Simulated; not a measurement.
# 1 layer of TaSe2: band edges up the ladder

Take 1 layer of TaSe2 out of the relaxed bulk and relax. Aim: the gap, band edges and levels at named points of 1 layer of TaSe2.

Computed with an electronic-structure code (DFT PBE+D3(BJ), scalar-relativistic, plane waves, PAW, unless a step's input says otherwise).

That is the level of the relaxation; later steps name their own.

2 further runs of the same task are left out: 2 set aside as unsound or not needed.

## Step 1: The system as given

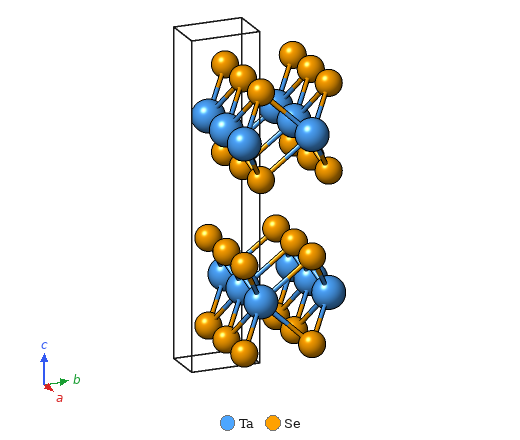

Start, viewed slightly off an axis; tantalum blue, selenium orange. 3×2×1 cells are drawn.

Structure file:

```xyz
6
Lattice="3.4233 0.0000 0.0000 -1.7116 2.9646 0.0000 0.0000 0.0000 12.6991" Properties=species:S:1:pos:R:3 pbc="T T T"
Ta    0.0000    1.9764    3.1748
Ta    1.7116    0.9882    9.5243
Se    0.0000    1.9764   11.2051
Se    1.7116    0.9882    1.4940
Se    1.7116    0.9882    4.8555
Se    0.0000    1.9764    7.8435
```

It goes back to an entry of the Materials Project, which need not be the stable form.

This cell was relaxed beforehand with the same method: volume 21.48 Å³/atom, gap on the mesh none (metal).

## Step 2: Probe: one point at the start, sheet

The input, input.yaml:

```yaml
crystal:
  lattice:
    - [3.4232751922, 0.0, 0.0]
    - [-1.7116375961, 2.9646432806, 0.0]
    - [0.0, 0.0, 32.7230718434]
  atoms:
    - { symbol: Se, position: [0.3333333333, 0.6666666667, 0.4486366082] }
    - { symbol: Ta, position: [0.6666666667, 0.3333333333, 0.5] }
    - { symbol: Se, position: [0.3333333333, 0.6666666667, 0.5513633918] }
  periodic: [true, true, false]
basis:
  ecutwfc: 420
kpoints:
  mp_grid: { grid: [6, 6, 1] }
hamiltonian:
  xc: pbe
  dispersion: d3bj
scf:
  occupations: { method: gaussian, width: 0.1 }
output:
  forces: true
  stress: true
  eigenvalues: true
```

Started as:

```bash
$ dft run input.yaml --threads 2 --pin off --max-ram 5120MiB --backend cpu --events-out ev --progress --plain --runs-dir out
```

What it wrote (excerpt; [...] marks lines left out):

```text
[...]
SCF converged after 8 iterations
Free energy (F): -20873.799620 eV
[...]
E sigma→0 (E₀):  -20873.790558 eV
Entropy (-TS):   -0.018125 eV (-6.042 meV/atom)
Fermi energy:    -5.274946 eV
[...]
--- Forces (eV/Å), atoms counted from 1 ---
  atom   1  Se    -0.00000000     0.00000000    -0.05793711
  atom   2  Ta     0.00000000     0.00000000     0.00000000
  atom   3  Se    -0.00000000     0.00000000     0.05793711
[...]
--- 2D stress c σ (N/m, compression-positive) ---
        0.641869       0.000000       0.000000
        0.000000       0.641869       0.000000
        0.000000       0.000000       0.000000
  P = ½ c Tr σ = 0.6419 N/m
--- Band table (eV; the first three rows and the last of 7) ---
[...]
```

Wall time 4.3 s (2 threads of Intel Xeon at 2.70GHz, shared host); peak memory 0.51 GiB.

The probe gives largest force 0.06 eV/Å, gap on this mesh none (metal). By this gap the next run takes a mesh of 15×15×1.

## Step 3: Full relaxation, sheet

input.yaml: that of step 2 with these lines changed.

```diff
@@ -13,3 +13,3 @@
 kpoints:
-  mp_grid: { grid: [6, 6, 1] }
+  mp_grid: { grid: [15, 15, 1] }
 hamiltonian:
@@ -23 +23,10 @@
   eigenvalues: true
+  write_density: true
+  write_potential: true
+  elf: true
+  volumetric_format: npy
+relax:
+  adjacent_minimum: "off"
+  f_tol: 0.005
+  max_steps: 80
+  cell: { stress_2d_tol: 0.02 }
```

Started as:

```bash
$ dft run input.yaml --threads 2 --pin off --max-ram 5120MiB --backend cpu --events-out ev --progress --plain --runs-dir out
```

What it wrote:

```text
Warning: RAYON_NUM_THREADS=2 ignored (pool sized by the plan → 2); use --threads N
Engine: dft, x86_64-unknown-linux-gnu
Pseudopotentials: kind: paw
Pseudopotential: Se, paw, valence charge 16, recommended cutoff 420 eV (normal), Se.paw
Pseudopotential: Ta, paw, valence charge 13, recommended cutoff 420 eV (normal), Ta.paw
Functional definition: PBE
  parameter kappa = 0.804
  parameter beta = 0.06672455060314922
  exchange = pbe_x(kappa = kappa, mu = beta*pi^2/3)
  correlation = pbe_c(beta = beta)
Crystal: 3 atoms, lattice volume = 332.100 Å³
Basis set: ecut = 420 eV, 6481 PW (Γ), exchange–correlation on 48×48×450 points (8 copies of the dense FFT grid, shifted against one another)
Bands: 27, of which v1, the nominal top of the filled ones, is band 23 counted from 1 (22 counted from 0)
Symmetry: 12 space group operations
Space group: P-6m2 (ITA 187), of the structure as read, at distance tolerance 6.9e-5 Å
k-points: 27 of 225 (time reversal used)
Non-local potential: Se, projectors of the file, l = 0: 2, l = 1: 2, l = 2: 3, l = 3: 1
Non-local potential: Ta, projectors of the file, l = 0: 3, l = 1: 2, l = 2: 2, l = 3: 1
PAW form: soft (Blöchl's): semilocal exchange-correlation on the pseudo side does not see the compensation charge
PAW one-centre angular grid: Se, 590 points (default); XC on 64 Gauss nodes
PAW one-centre angular grid: Ta, 590 points (default); XC on 64 Gauss nodes
Initial density: superposition of atomic densities (neutral atoms: chi_scale 0, normalization atom), corrected by the library's trained network
Initial wavefunctions: pseudopotential atomic-orbital guess
Functional: x = pbe(κ = 0.804, μ = 0.2195149727645171), c = pbe(β = 0.06672455060314922)
SCF iter   1: F=—  HF=-20873.794693 eV  |F-HF|=—  |Δ(HF+E_count)|=         —  Δρ=2.02e-3  dr2=4.32e-2  ethr=1.77e-3  ⟨swp⟩=12.0  Hψ=4411  notcnv=0
preconditioner: auto → LDOS  [metal: Δε(μ)=0.072 eV  Ē_g=8.354 eV  σ=0.100 eV  W_gap=0.37  n_scr=20 (ndim 8)  ℏωp=8.4 eV  f_vac=0.783  D(μ)=2.81/eV (n_scr^D=12)  β→1.0]
SCF iter   2: F=—  HF=-20873.799429 eV  |F-HF|=—  |Δ(HF+E_count)|=   4.74e-3  Δρ=9.04e-4  dr2=4.18e-3  ethr=9.61e-5  ⟨swp⟩=3.1  Hψ=1590  notcnv=0  defer=4
SCF iter   3: F=—  HF=-20873.799140 eV  |F-HF|=—  |Δ(HF+E_count)|=   2.89e-4  Δρ=3.67e-4  dr2=1.40e-3  ethr=9.28e-6  ⟨swp⟩=3.4  Hψ=1517  notcnv=0  defer=4
SCF iter   4: F=—  HF=-20873.799072 eV  |F-HF|=—  |Δ(HF+E_count)|=   6.87e-5  Δρ=1.58e-4  dr2=3.01e-4  ethr=3.12e-6  ⟨swp⟩=2.9  Hψ=1048  notcnv=0  defer=4
SCF iter   5: F=—  HF=-20873.799071 eV  |F-HF|=—  |Δ(HF+E_count)|=   5.77e-7  Δρ=4.78e-5  dr2=2.51e-5  ethr=6.69e-7  ⟨swp⟩=2.4  Hψ=1034  notcnv=0  defer=4
SCF iter   6: F=—  HF=-20873.798937 eV  |F-HF|=—  |Δ(HF+E_count)|=   1.34e-4  Δρ=1.16e-5  dr2=1.29e-6  ethr=5.59e-8  ⟨swp⟩=3.3  Hψ=1331  notcnv=0  defer=4
iter 7 did not close the SCF: its close was put off until two iterations running show no level that it waits for move by more than its bar (scf_convergence_deferred on its scf_iter line)
SCF iter   7: F=-20873.798938 eV  HF=-20873.798938 eV  |F-HF|=1.45e-7  |Δ(HF+E_count)|=   6.56e-7  Δρ=3.15e-6  dr2=3.15e-8  ethr=2.22e-10  ⟨swp⟩=19.1  Hψ=8296  notcnv=0
iter 8 did not close the SCF: its close was put off until two iterations running show no level that it waits for move by more than its bar (scf_convergence_deferred on its scf_iter line)
SCF iter   8: F=-20873.798938 eV  HF=-20873.798938 eV  |F-HF|=1.09e-8  |Δ(HF+E_count)|=   1.41e-7  Δρ=7.02e-7  dr2=1.87e-9  ethr=6.99e-11  ⟨swp⟩=10.0  Hψ=5567  notcnv=0
SCF iter   9: F=-20873.798938 eV  HF=-20873.798938 eV  |F-HF|=2.19e-9  |Δ(HF+E_count)|=   9.71e-9  Δρ=1.91e-7  dr2=8.04e-11  ethr=4.16e-12  ⟨swp⟩=9.1  Hψ=5278  notcnv=0
SCF 1 converged in 9 iterations: F = -20873.798938 eV  dr2 = 8.04e-11
relax step   1: F+E_penalty+E_count = -20873.79893795 eV  Δ(F+E_penalty+E_count) = +0.000e0 eV  max|allowed force component| = 6.155e-2 eV/Å  Δτ_max = 0.0000 Å  P = +0.658 N/m  Ω = 332.100 Å³  fix = [c, alpha, beta]  reactions: c +0.000 N/m  (9 SCF iters, dr2 threshold 1.00e-7 eV, accepted)
Crystal: 3 atoms, lattice volume = 335.643 Å³
Basis set: ecut = 420 eV, 6529 PW (Γ), exchange–correlation on 48×48×450 points (8 copies of the dense FFT grid, shifted against one another)
Initial density: handed on by an earlier stage of this run
Initial wavefunctions: those handed on with the density
iter 1 solved again at ethr=7.90e-6 eV; its pass at ethr=3.10e-3 eV (dr2=3.56e-3 eV) is discarded
SCF iter   1: F=—  HF=-20873.800740 eV  |F-HF|=—  |Δ(HF+E_count)|=         —  Δρ=4.46e-4  dr2=3.54e-3  ethr=7.90e-6  ⟨swp⟩=3.4  Hψ=4660  notcnv=0
preconditioner: auto → LDOS  [metal: Δε(μ)=0.054 eV  Ē_g=8.264 eV  σ=0.100 eV  W_gap=0.29  n_scr=20 (ndim 8)  ℏωp=8.4 eV  f_vac=0.782  D(μ)=2.81/eV (n_scr^D=12)  β→1.0]
SCF iter   2: F=—  HF=-20873.800228 eV  |F-HF|=—  |Δ(HF+E_count)|=   5.12e-4  Δρ=2.59e-4  dr2=3.48e-4  ethr=7.86e-6  ⟨swp⟩=2.1  Hψ=923  notcnv=0
SCF iter   3: F=—  HF=-20873.800219 eV  |F-HF|=—  |Δ(HF+E_count)|=   9.36e-6  Δρ=7.48e-5  dr2=6.08e-5  ethr=7.74e-7  ⟨swp⟩=3.3  Hψ=1256  notcnv=0
SCF iter   4: F=—  HF=-20873.800092 eV  |F-HF|=—  |Δ(HF+E_count)|=   1.27e-4  Δρ=2.84e-5  dr2=6.59e-6  ethr=1.35e-7  ⟨swp⟩=3.0  Hψ=1153  notcnv=0
SCF iter   5: F=-20873.800092 eV  HF=-20873.800092 eV  |F-HF|=1.74e-7  |Δ(HF+E_count)|=   2.60e-7  Δρ=6.30e-6  dr2=2.74e-7  ethr=6.67e-10  ⟨swp⟩=18.1  Hψ=8033  notcnv=0
SCF 2 converged in 5 iterations: F = -20873.800092 eV  dr2 = 2.74e-7
relax step   2: F+E_penalty+E_count = -20873.80009211 eV  Δ(F+E_penalty+E_count) = -1.154e-3 eV  max|allowed force component| = 5.518e-2 eV/Å  Δτ_max = 0.0016 Å  P = -0.275 N/m  Ω = 335.643 Å³  energy of the carried Pulay correction = -1.140e-4 eV  fix = [c, alpha, beta]  reactions: c -0.000 N/m  (5 SCF iters, dr2 threshold 3.00e-7 eV, accepted)
Crystal: 3 atoms, lattice volume = 334.998 Å³
iter 1 solved again at ethr=7.99e-7 eV; its pass at ethr=3.10e-3 eV (dr2=3.59e-4 eV) is discarded
SCF iter   1: F=—  HF=-20873.800615 eV  |F-HF|=—  |Δ(HF+E_count)|=         —  Δρ=1.75e-4  dr2=3.63e-4  ethr=7.99e-7  ⟨swp⟩=3.0  Hψ=4226  notcnv=0
preconditioner: auto → LDOS  [metal: Δε(μ)=0.049 eV  Ē_g=8.272 eV  σ=0.100 eV  W_gap=0.26  n_scr=20 (ndim 8)  ℏωp=8.4 eV  f_vac=0.782  D(μ)=2.79/eV (n_scr^D=12)  β→1.0]
SCF iter   2: F=—  HF=-20873.800550 eV  |F-HF|=—  |Δ(HF+E_count)|=   6.47e-5  Δρ=7.80e-5  dr2=1.86e-5  ethr=7.99e-7  ⟨swp⟩=2.5  Hψ=948  notcnv=0
SCF iter   3: F=—  HF=-20873.800425 eV  |F-HF|=—  |Δ(HF+E_count)|=   1.25e-4  Δρ=2.37e-5  dr2=6.29e-6  ethr=4.13e-8  ⟨swp⟩=3.2  Hψ=1216  notcnv=0
SCF iter   4: F=—  HF=-20873.800426 eV  |F-HF|=—  |Δ(HF+E_count)|=   7.82e-7  Δρ=1.02e-5  dr2=7.15e-7  ethr=1.40e-8  ⟨swp⟩=2.6  Hψ=1002  notcnv=0
SCF iter   5: F=-20873.800426 eV  HF=-20873.800426 eV  |F-HF|=3.19e-8  |Δ(HF+E_count)|=   2.39e-8  Δρ=2.00e-6  dr2=2.38e-8  ethr=4.23e-10  ⟨swp⟩=18.1  Hψ=7214  notcnv=0
SCF 3 converged in 5 iterations: F = -20873.800426 eV  dr2 = 2.38e-8
  Residual-converged pass: ⟨swp⟩=1.0  Hψ=837  notcnv=0  max |occ|·‖R‖ = 7.0e-9 eV (tolerance 1.0e-8 eV)  dr2=2.38e-8  dr2_onsite=1.09e-9  max |Δocc| = 1.1e-10
relax step   3: F+E_penalty+E_count = -20873.80042578 eV  Δ(F+E_penalty+E_count) = -3.337e-4 eV  max|allowed force component| = 2.069e-2 eV/Å  Δτ_max = 0.0038 Å  P = -0.015 N/m  Ω = 334.998 Å³  energy of the carried Pulay correction = -9.332e-5 eV  fix = [c, alpha, beta]  reactions: c -0.000 N/m  (5 SCF iters, dr2 threshold 1.90e-7 eV, accepted)
Crystal: 3 atoms, lattice volume = 334.560 Å³
iter 1 solved again at ethr=3.02e-8 eV; its pass at ethr=3.10e-3 eV (dr2=1.36e-5 eV) is discarded
SCF iter   1: F=—  HF=-20873.800511 eV  |F-HF|=—  |Δ(HF+E_count)|=         —  Δρ=5.43e-5  dr2=1.12e-5  ethr=3.02e-8  ⟨swp⟩=4.2  Hψ=5100  notcnv=0
preconditioner: auto → LDOS  [metal: Δε(μ)=0.054 eV  Ē_g=8.276 eV  σ=0.100 eV  W_gap=0.29  n_scr=20 (ndim 8)  ℏωp=8.4 eV  f_vac=0.782  D(μ)=2.80/eV (n_scr^D=12)  β→1.0]
SCF iter   2: F=—  HF=-20873.800471 eV  |F-HF|=—  |Δ(HF+E_count)|=   3.98e-5  Δρ=2.28e-5  dr2=3.68e-6  ethr=2.49e-8  ⟨swp⟩=3.8  Hψ=1590  notcnv=0
SCF iter   3: F=—  HF=-20873.800471 eV  |F-HF|=—  |Δ(HF+E_count)|=   3.66e-7  Δρ=6.56e-6  dr2=2.74e-7  ethr=8.18e-9  ⟨swp⟩=3.4  Hψ=1300  notcnv=0
SCF iter   4: F=-20873.800471 eV  HF=-20873.800471 eV  |F-HF|=3.29e-8  |Δ(HF+E_count)|=   1.70e-7  Δρ=1.60e-6  dr2=8.23e-9  ethr=5.94e-11  ⟨swp⟩=14.9  Hψ=7424  notcnv=0
SCF 4 converged in 4 iterations: F = -20873.800471 eV  dr2 = 8.23e-9
relax step   4: F+E_penalty+E_count = -20873.80047090 eV  Δ(F+E_penalty+E_count) = -4.512e-5 eV  max|allowed force component| = 4.769e-3 eV/Å  Δτ_max = 0.0024 Å  P = +0.030 N/m  Ω = 334.560 Å³  energy of the carried Pulay correction = -7.927e-5 eV  fix = [c, alpha, beta]  reactions: c +0.000 N/m  (4 SCF iters, dr2 threshold 2.67e-8 eV, accepted)
Crystal: 3 atoms, lattice volume = 334.739 Å³
iter 1 solved again at ethr=5.66e-9 eV; its pass at ethr=3.10e-3 eV (dr2=2.55e-6 eV) is discarded
SCF iter   1: F=—  HF=-20873.800512 eV  |F-HF|=—  |Δ(HF+E_count)|=         —  Δρ=1.56e-5  dr2=2.37e-6  ethr=5.66e-9  ⟨swp⟩=4.3  Hψ=5122  notcnv=0
preconditioner: auto → LDOS  [metal: Δε(μ)=0.053 eV  Ē_g=8.275 eV  σ=0.100 eV  W_gap=0.28  n_scr=20 (ndim 8)  ℏωp=8.4 eV  f_vac=0.782  D(μ)=2.80/eV (n_scr^D=12)  β→1.0]
SCF iter   2: F=—  HF=-20873.800473 eV  |F-HF|=—  |Δ(HF+E_count)|=   3.84e-5  Δρ=8.83e-6  dr2=6.04e-7  ethr=5.26e-9  ⟨swp⟩=3.1  Hψ=1260  notcnv=0
SCF iter   3: F=—  HF=-20873.800474 eV  |F-HF|=—  |Δ(HF+E_count)|=   6.99e-8  Δρ=1.96e-6  dr2=3.50e-8  ethr=1.34e-9  ⟨swp⟩=3.0  Hψ=1127  notcnv=0
SCF iter   4: F=—  HF=-20873.800474 eV  |F-HF|=—  |Δ(HF+E_count)|=   2.90e-8  Δρ=5.55e-7  dr2=2.76e-9  ethr=7.78e-11  ⟨swp⟩=3.1  Hψ=1151  notcnv=0
SCF iter   5: F=-20873.800474 eV  HF=-20873.800474 eV  |F-HF|=2.71e-9  |Δ(HF+E_count)|=   1.59e-9  Δρ=2.14e-7  dr2=2.78e-10  ethr=2.87e-12  ⟨swp⟩=13.1  Hψ=5605  notcnv=0
SCF 5 converged in 5 iterations: F = -20873.800474 eV  dr2 = 2.78e-10
relax step   5: F+E_penalty+E_count = -20873.80047359 eV  Δ(F+E_penalty+E_count) = -2.695e-6 eV  max|allowed force component| = 1.933e-5 eV/Å  Δτ_max = 0.0006 Å  P = +0.002 N/m  Ω = 334.739 Å³  energy of the carried Pulay correction = -8.504e-5 eV  fix = [c, alpha, beta]  reactions: c +0.000 N/m  (5 SCF iters, dr2 threshold 1.29e-9 eV, accepted)
Initial wavefunctions: pseudopotential atomic-orbital guess (no wavefunctions were taken with the density)
iter 1 solved again at ethr=2.93e-7 eV; its pass at ethr=3.10e-3 eV (dr2=1.32e-4 eV) is discarded
SCF iter   1: F=—  HF=-20873.795840 eV  |F-HF|=—  |Δ(HF+E_count)|=         —  Δρ=1.29e-4  dr2=1.19e-6  ethr=2.93e-7  ⟨swp⟩=6.9  Hψ=7673  notcnv=0
SCF iter   2: F=—  HF=-20873.800561 eV  |F-HF|=—  |Δ(HF+E_count)|=   4.72e-3  Δρ=1.86e-6  dr2=5.26e-8  ethr=2.65e-9  ⟨swp⟩=4.7  Hψ=1689  notcnv=0
SCF iter   3: F=—  HF=-20873.800561 eV  |F-HF|=—  |Δ(HF+E_count)|=   4.31e-7  Δρ=8.28e-7  dr2=4.72e-9  ethr=1.17e-10  ⟨swp⟩=3.5  Hψ=1644  notcnv=0
SCF iter   4: F=—  HF=-20873.800561 eV  |F-HF|=—  |Δ(HF+E_count)|=   3.98e-7  Δρ=3.92e-7  dr2=6.85e-10  ethr=1.05e-11  ⟨swp⟩=3.4  Hψ=1603  notcnv=0
SCF iter   5: F=—  HF=-20873.800561 eV  |F-HF|=—  |Δ(HF+E_count)|=   5.15e-9  Δρ=9.05e-8  dr2=2.78e-11  ethr=1.52e-12  ⟨swp⟩=3.1  Hψ=1540  notcnv=0
SCF iter   6: F=—  HF=-20873.800561 eV  |F-HF|=—  |Δ(HF+E_count)|=   6.74e-9  Δρ=3.69e-8  dr2=7.13e-12  ethr=1.00e-12  ⟨swp⟩=14.7  Hψ=5222  notcnv=0
SCF iter   7: F=-20873.800561 eV  HF=-20873.800561 eV  |F-HF|=1.09e-11  |Δ(HF+E_count)|=   1.68e-9  Δρ=8.80e-9  dr2=5.02e-13  ethr=1.00e-12  ⟨swp⟩=7.8  Hψ=3501  notcnv=0
SCF 6 converged in 7 iterations: F = -20873.800561 eV  dr2 = 5.02e-13
relax step   6: F+E_penalty+E_count = -20873.80056095 eV  Δ(F+E_penalty+E_count) = -8.736e-5 eV  max|allowed force component| = 1.296e-5 eV/Å  Δτ_max = 0.0000 Å  P = +0.003 N/m  Ω = 334.739 Å³  fix = [c, alpha, beta]  reactions: c +0.000 N/m  stress off target by 2.73e-3 N/m on what of the cell is left free  SCF on the basis re-selected at this cell (its energy is not comparable with the rows above)  (7 SCF iters)
basis re-selected at this cell: Δ(F+E_penalty+E_count) = -8.736e-5 eV, ΔP = +0.001 N/m vs the last step (what re-selecting the basis moved, of the pressure what is left beyond the Pulay correction that the steps carried, after the strain that the cell walked since its last selection, with what the two solves' SCF thresholds leave and, on support functions, any second-order correction that the steps lacked; it is no measure of the basis error at this ecutwfc). This SCF's stress stands 2.73e-3 N/m from its target on what of the cell is left free (relax.cell.stress_2d_tol is 2.00e-2 N/m) and its largest allowed force component is 1.30e-5 eV/Å (relax.f_tol is 5.00e-3 eV/Å): within both
SCF converged after 7 iterations
Free energy (F): -20873.800561 eV
Harris-Foulkes:  -20873.800561 eV  (|F-HF|=1.09e-11)
Internal energy: -20873.786583 eV  (E = F + TS)
E sigma→0 (E₀):  -20873.793572 eV
Entropy (-TS):   -0.013978 eV (-4.659 meV/atom)
Fermi energy:    -5.349606 eV
--- Per-component energies (eV) ---
  E_band       = -1612.592687
  E_kinetic    = 603.764143
  E_local      = -120988.734915  (includes V_loc(G=0)·N_el)
  E_nonlocal   = -1177.443478
  E_hartree    = 60012.920192
  E_xc         = -427.549141
  E_vxc        = -401.261116  (∫ρ·V_xc dr)
  E_paw        = -12218.962068  (= ΣΔE_a)
  E_vpaw       = 325.243247  (= ΣTr[D̂ρ^β])
  E_aug_tail   = -0.000993  (compensation charges beyond the density's cutoff)
  E_ewald      = 53323.163893
  E_disp       = -0.944216  (pairwise vdW)
  E_smearing   = -0.013978  (= −TS)
  E_closure    = -0.000000  (closes the sum)
  Σ components = -20873.800561   (vs F -20873.800561, Δ=0.00e0)
--- Forces (eV/Å), atoms counted from 1 ---
  atom   1  Se    -0.00000000     0.00000000     0.00001296
  atom   2  Ta     0.00000000     0.00000000    -0.00000000
  atom   3  Se     0.00000000     0.00000000    -0.00001296
  max |Σ_I F_I| component: 6.94e-17 eV/Å
--- 2D stress c σ (N/m, compression-positive) ---
        0.002732       0.000000       0.000000
        0.000000       0.002732      -0.000000
        0.000000      -0.000000       0.000000
  P = ½ c Tr σ = 0.0027 N/m
--- Band table (eV; the first three rows and the last of 27) ---
  k-point 0: bands = ["-73.4037", "-52.4897", "-52.4897", "-52.4894", "-52.4894", "-52.4663", "-52.4663", "-52.4655", "-52.4655", "-52.4562", "-52.4542", "-39.9053", "-39.8281", "-39.8281", "-19.4163", "-18.2277", "-10.8429", "-7.2366", "-7.2366", "-6.9912", "-6.1674", "-6.1674", "-4.7091", "-2.0945", "-2.0945", "-2.0054", "-2.0054"]
  k-point 1: bands = ["-73.4033", "-52.4896", "-52.4896", "-52.4894", "-52.4893", "-52.4663", "-52.4663", "-52.4655", "-52.4655", "-52.4562", "-52.4542", "-39.9034", "-39.8375", "-39.8303", "-19.3595", "-18.2024", "-10.7666", "-7.4549", "-7.1853", "-7.1273", "-6.2765", "-6.1753", "-4.7438", "-2.2391", "-2.2082", "-2.0656", "-1.9685"]
  k-point 2: bands = ["-73.4022", "-52.4896", "-52.4894", "-52.4892", "-52.4890", "-52.4664", "-52.4664", "-52.4657", "-52.4655", "-52.4560", "-52.4540", "-39.8978", "-39.8641", "-39.8364", "-19.1946", "-18.1293", "-10.5473", "-8.0022", "-7.4699", "-7.0413", "-6.5520", "-6.2721", "-4.8854", "-2.5689", "-2.3315", "-2.2100", "-1.6524"]
  k-point 26: bands = ["-73.3940", "-52.4886", "-52.4880", "-52.4878", "-52.4878", "-52.4673", "-52.4665", "-52.4661", "-52.4661", "-52.4549", "-52.4528", "-39.9901", "-39.9630", "-39.8543", "-17.5796", "-17.4136", "-9.9746", "-9.9376", "-9.1416", "-8.6650", "-8.1090", "-7.1172", "-4.6678", "-3.1281", "-1.6517", "-1.1580", "-0.0039"]
--- Relaxed structure (5 steps of the walk, 5 accepted, 1 SCFs on fresh bases) ---
  F+E_penalty+E_count = -20873.80056095 eV   max|allowed force component| = 1.296e-5 eV/Å   (the final SCF, on the basis selected at the relaxed cell)
  cell:  # Å, volume = 334.7393 Å³
    - [3.436853605114806, 0.0, -9.695463280087494e-82]
    - [-1.718426802557403, 2.9764025311175537, 1.4369840489147084e-81]
    - [-9.267888897501541e-81, 1.0510291541967019e-80, 32.7230718434]
  atoms:
    - { symbol: Se, position: [0.33333333333333337, 0.6666666666666667, 0.44865171423916045] }
    - { symbol: Ta, position: [0.6666666666666666, 0.33333333333333337, 0.5] }
    - { symbol: Se, position: [0.33333333333333337, 0.6666666666666667, 0.5513482857608397] }
```

Run time: 98 s. Hardware: 2 threads of Intel Xeon at 2.70GHz, shared host; peak memory 0.67 GiB.

Relaxation path:

| step | E - E(step 1) (eV/cell) | largest force component (eV/Å) | pressure (GPa) | volume (Å³) |
| --- | --- | --- | --- | --- |
| 1 | 0.0000 | 0.0616 | n/a | 332.10 |
| 2 | -0.0012 | 0.0552 | n/a | 335.64 |
| 3 | -0.0015 | 0.0207 | n/a | 335.00 |
| 4 | -0.0015 | 0.0048 | n/a | 334.56 |
| 5 | -0.0015 | 0.0000 | n/a | 334.74 |
| 6 | -0.0016 | 0.0000 | n/a | 334.74 |

Step 1 is the start. Step 6 repeats the geometry before it on a plane-wave basis chosen anew for that cell, so its energy need not be comparable with the rows above.

|  | before | after | change |
| --- | --- | --- | --- |
| a (Å) | 3.423 | 3.437 | +0.4 % |
| b (Å) | 3.423 | 3.437 | +0.4 % |
| shortest distance (Å) | 2.594 | 2.600 | +0.2 % |
| space group (0.01 Å) | P-6m2 | P-6m2 | same |

The run keeps the 12 symmetry operations of the start, so it could not have lowered the symmetry.

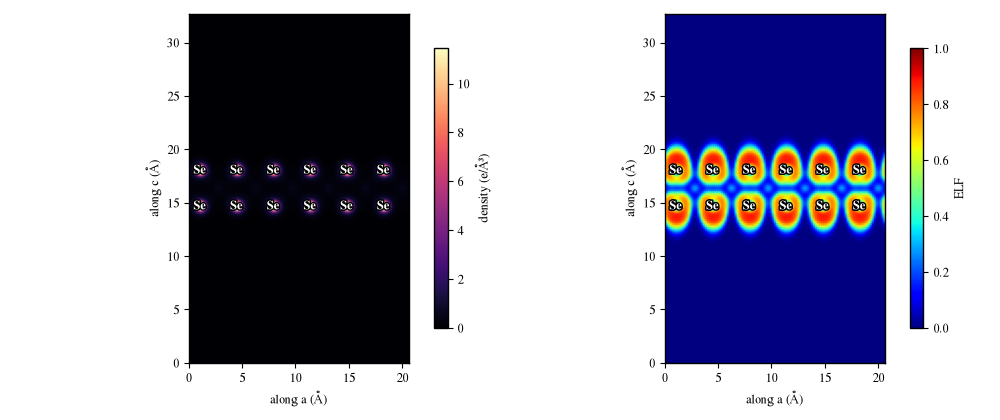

Density (left) and ELF (right) in a lattice plane of the grid's cell (edges 3.44 and 32.72 Å, at 0.667 of the third edge), which holds Se. Only atoms in the plane are labelled; the density scale stops at 11.44 e/Å³. Both are smooth fields of the valence electrons: close to the nuclei they are not physical.

Maxima of ELF outside the ion cores: 0.89 beside Se, off the lines to its neighbours, 0.9 Å from Se; 0.80 on the Se–Ta line, 0.9 Å from Se.

## Step 4: Energy of exfoliation

Sheet less bulk: 119.8 meV/atom, which over the bulk's in-plane cell is 35.4 meV/Å².

(Continued in part 2 of 3.)
